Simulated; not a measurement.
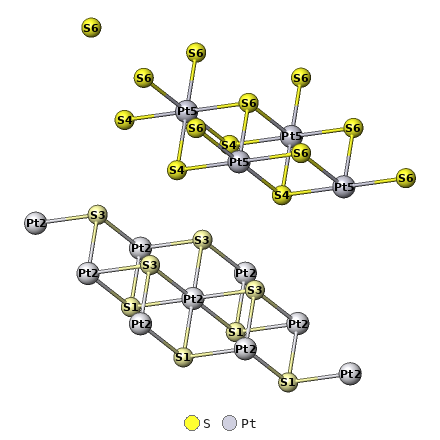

Three computed energy maps of cells of PtS₂. The picture above is the structure of the first map (first grid point; the lower layer is drawn fainter).

Map 1

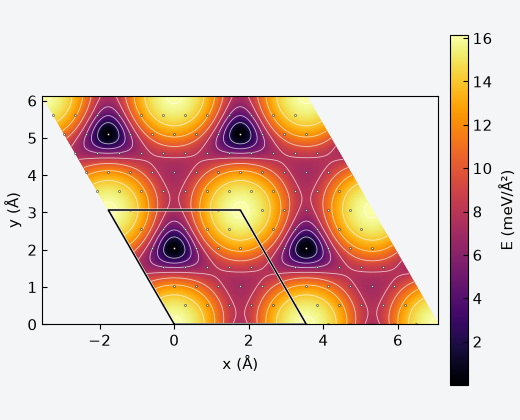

A bilayer of two PtS₂ sheets (1T type) (6 atoms in the cell). 
- The upper layer of a bilayer is slid over the lower one; relaxed at each slide: the heights of all atoms; the origin of the map has S4 above S3.
- Places are given modulo a cell vector. The map is drawn in real space over the plane of the slide.
- The scan uses a 6 × 6 grid; 10 points were computed and 26 follow by symmetry.
- Energies are in meV/Å², from the lowest grid point.
- This map comes from an electronic-structure code, DFT PBE+D3(BJ), scalar-relativistic, plane waves, PAW. Settings: cutoff 420 eV, k-mesh 9×9×1, gaussian smearing 0.05 eV, no spin polarisation.

In the figure: a smooth colour map with a few white contour lines, dots at the grid points, the outline of one cell of the 2 × 2 shown. Between grid points the surface is interpolated.

Map 2

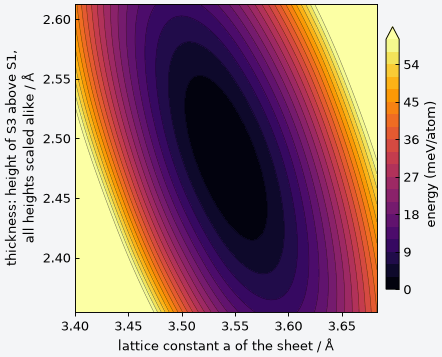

A two-dimensional sheet of PtS₂ (3 atoms in the cell). The lattice constant and the thickness of a sheet are varied, nothing relaxed. First axis: lattice constant a of the sheet (both vectors scaled alike). Second axis: thickness: height of S3 above S1, all heights scaled alike. The scan uses a 7 × 7 grid. Points are written as (first, second). Energies are in meV/atom, from the lowest grid point. The calculation used DFT PBE+D3(BJ), scalar-relativistic, plane waves, PAW. Settings: cutoff 420 eV, k-mesh 9×9×1, gaussian smearing 0.02 eV, no spin polarisation.

In the figure: filled contours, one colour for all values above the top of the scale. Between grid points the surface is interpolated.

Map 3

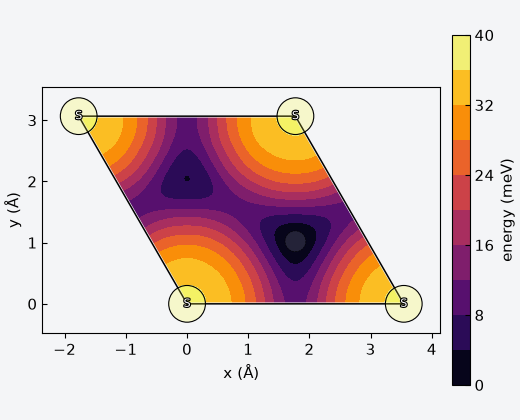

N₂ on a two-dimensional sheet of PtS₂ (1T type) (3 atoms of substrate and one adsorbate in a 1 × 1 cell). N2 is moved over the surface cell; relaxed at each place: the height of the adsorbate's atoms and the top layer of the substrate; the origin of the map has the adsorbate above S3. Places are given modulo a cell vector. The map is drawn in real space over the plane of the surface. The scan uses a 6 × 6 grid; 10 points were computed and 26 follow by symmetry. Energies are in meV, from the lowest grid point. With one adsorbate in each 1 × 1 cell, its nearest image is 3.5 Å away, so neighbouring adsorbates interact. The calculation used an electronic-structure code, DFT PBE+D3(BJ), scalar-relativistic, plane waves, PAW. Settings: cutoff 420 eV, k-mesh 9×9×1, gaussian smearing 0.05 eV, no spin polarisation.

In the figure: filled contours, labelled circles for the atoms of the top layer and small ones for the second layer, the outline of one cell of the plane. Between grid points the surface is interpolated.

Q: What does each map show?

A: Map 1: The lowest grid point is at (2/6, 4/6) of the cell vectors. There is a further well near (4/6, 2/6) of the cell vectors (7.1 meV/Å² above the lowest at that grid point). The highest grid point, (0/6, 0/6) of the cell vectors, lies 16.1 meV/Å² above the lowest. On the interpolated surface the easiest way out of the lowest well to the well at (4/6, 2/6) of the cell vectors passes a barrier of about 7.8 meV/Å². Facing atoms of the upper layer at the lowest point: S above S of a deeper plane, the Pt behind them above Pt; at the highest: S above S, the Pt behind them above S. The relaxed distance between the facing planes is 2.36 Å at the lowest and 3.50 Å at the highest point.
Map 2: The lowest grid point is at (3.541 Å, 2.484 Å). No other kind of well shows on this grid. The highest grid point, (3.400 Å, 2.354 Å), lies 154 meV/atom above the lowest. Round the minimum the valley is strongly tilted: raising the first coordinate shifts the best value of the second coordinate downwards (coupling k₁₂/√(k₁₁k₂₂) about 0.6).
Map 3: The lowest grid point is at a threefold hollow over a second-layer Pt atom, (4/6, 2/6) of the cell vectors. A higher local minimum lies near a threefold hollow over a third-layer S atom, (2/6, 4/6) of the cell vectors (3.9 meV above the lowest at that grid point). The highest grid point, the top site over a surface S atom, (0/6, 0/6) of the cell vectors, lies 36.9 meV above the lowest. On the interpolated surface the easiest way out of the lowest well to the well at a threefold hollow over a third-layer S atom, (2/6, 4/6) of the cell vectors passes a barrier of about 11 meV.

Run times: 3 timed runs behind this (inputs of 3 to 6 atoms) needed 4.4 to 26 min of wall time each, on one thread of Arm Neoverse V1 or Intel Xeon Platinum 8375C (Ice Lake). Launch command: `dft run input.yaml --threads 1 --pin off --max-ram 3072MiB --backend cpu --events-out ev --progress --plain --runs-dir out`. The hosts were shared with other jobs. The program was a development build.
